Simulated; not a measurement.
System: wurtzite AlP, space group P6_3mc, 4 atoms in the cell, relaxed with r2SCAN; a = 3.867 Å, c = 6.352 Å (hexagonal axes). Starting point: PBE, built-in PAW set, no spin polarisation, no spin-orbit coupling, 6×6×2 k mesh, 420 eV cutoff, fixed occupations. Many-body step: G0W0 with empty bands 245, screening cutoff 120 eV and frequency treatment contour deformation.

In PBE the smallest gap over these k points is 1.95 eV, with direct gaps of 2.41 eV at Γ, 2.80 eV at M and 3.73 eV at A.

### What does G0W0 give?

Over the k points that were corrected, the smallest gap goes from 1.95 eV in PBE (Γ to M) to 2.72 eV in G0W0 (Γ to M), a change of +0.77 eV (+40 %). Counted from the valence top, the lowest empty level moves by +0.89 eV at Γ, +0.77 eV at M and +0.93 eV at A; over the 12 points that were corrected the shifts run from +0.70 to +0.93 eV: a spread of 0.23 eV on a mean of 0.82 eV, so one scissor shift describes this level only roughly. The top filled level also moves against the valence top, by −0.12 eV at K. Down to 2.6 eV under the top, the filled levels drop by about 0.04 eV more for each eV of depth, so the valence band is stretched by about 4 %.

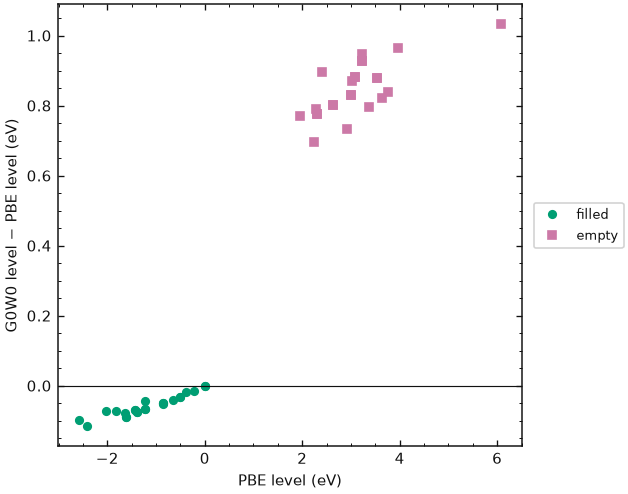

Change of each level from PBE to G0W0 against its PBE energy, both sets counted from their own valence top.

| k point | PBE direct gap (eV) | G0W0 direct gap (eV) |
| --- | --- | --- |
| Γ | 2.41 | 3.30 |
| M | 2.80 | 3.62 |
| A | 3.73 | 4.69 |

The k mesh is coarse (spacing up to 0.49 Å⁻¹), so the values aren't converged. The usual form of AlP is zincblende. Bands, cutoffs and mesh are finite, so these values aren't at the basis limit.

Time and hardware: the run behind this (4 atoms in its input) needed 45 s of wall time on 2 threads of AMD EPYC 9R45 (Zen 5). Command: `dft run input.yaml --threads 2 --pin off --max-ram 2211MiB --backend cpu --events-out ev --progress --plain --runs-dir out`. The host was shared with other jobs. The program was a development build.
